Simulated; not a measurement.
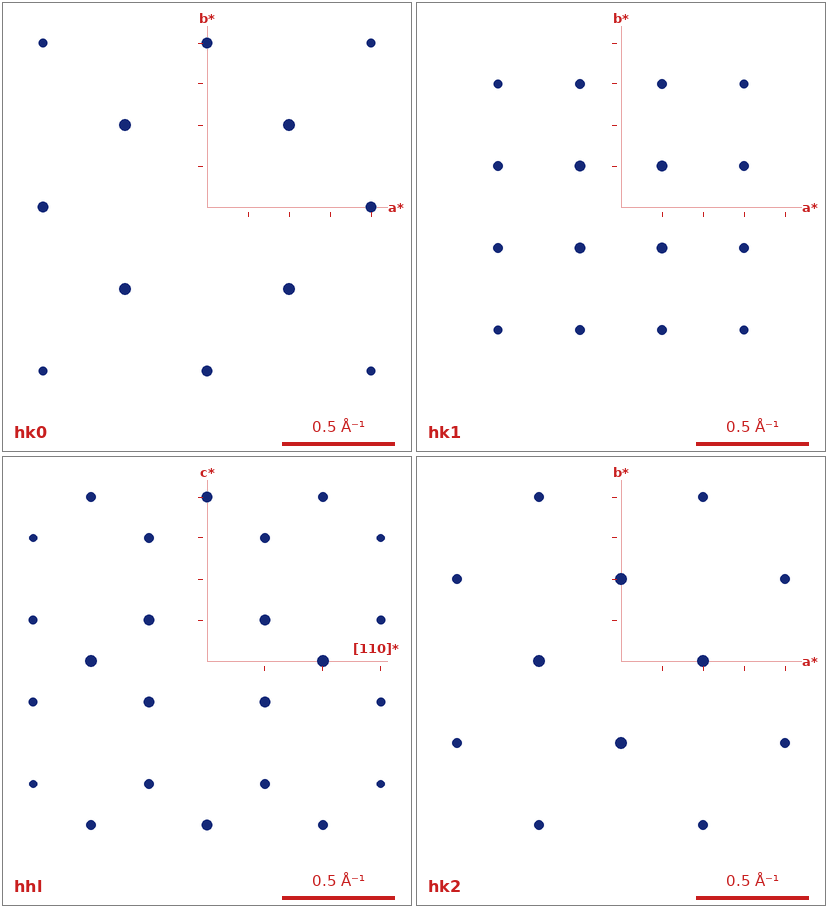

Four undistorted layers of reciprocal space, calculated for a single crystal (X-rays, kinematic |F|², B = 0.5 Å²). Tick marks count the reciprocal lattice steps of the conventional cell along each axis.

> Read the reciprocal cell and give the direct cell.

a* = 0.184, b* = 0.184, c* = 0.184 Å⁻¹; the cell is cubic with a = 5.43 Å.

> List the systematic absences.

Reflections are present only under these conditions. hkl: h + k = 2n, h + l = 2n; hk0: h = 2n, h + k = 4n; hhl: h + l = 2n; h00: h = 4n. The lattice is face-centred (F). Further gaps, such as 2 2 2, 4 4 2, come from atoms on special positions, not from the group's general conditions.

> Which space groups fit?

The intensities have Laue symmetry m-3m (the hk0 layer shows 4mm, hk1 shows 4mm). With these conditions only Fd-3m (No. 227) fits. The compound is Si. Structure: the end point of a relaxation with the program, DFT PBEsol, scalar-relativistic, plane waves, PAW.

Timing: the PBEsol cell relaxation behind this (2 atoms in its input) took 2.4 s (wall time) on one thread (processor not recorded). The program was a development build.
